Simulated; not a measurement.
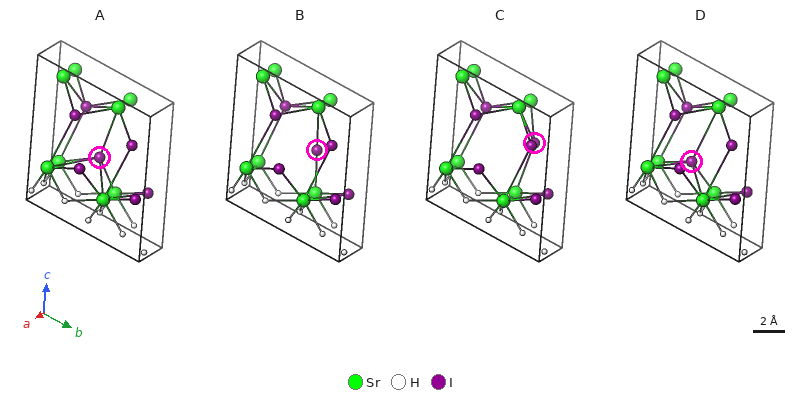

4 geometries from a converged minimum-energy path of a defect cell of composition Sr₈H₈I₇ (cell charge +1) with an I vacancy (23 atoms in the cell), shuffled. Style: ball-and-stick. Shown: the simulation cell (origin moved), slightly off an axis. The moving atom is ringed, with any periodic copies. Bonds to atoms that aren't drawn are left out.

Computed with DFT PBE+D3(BJ), scalar-relativistic, plane waves, PAW. Run with plane-wave cutoff 420 eV; k-point mesh 4 × 4 × 4; Gaussian smearing 0.05 eV; 5 movable images; climbing image; force threshold 0.05 eV/Å; iteration limit 60.

Q: One of them is the converged climbing image. Which?

A: B. In order along the path, whose images run from 0 to 6: C (image 1, +0.22 eV), B (image 3, +0.79 eV), A (image 5, +0.22 eV), D (image 6, 0.00 eV). It is a vacancy jump: a nearby atom moves into the empty site and leaves its own site empty. An I atom travels furthest, 3.93 Å from end to end, roughly along [1 −3 −2], on a straight line. At the highest image its nearest neighbour (Sr) is 3.23 Å away, against 3.35 Å at the start, and the surrounding atoms stand up to 0.17 Å off the mean of their end positions.

Limits of the set-up: the cell is charged, on a uniform background, and energies carry no finite-size correction.

Cost: 15 min on 4 threads of Intel(R) Xeon(R) Platinum 8488C (Sapphire Rapids) (shared host), peak memory 7.8 GiB.
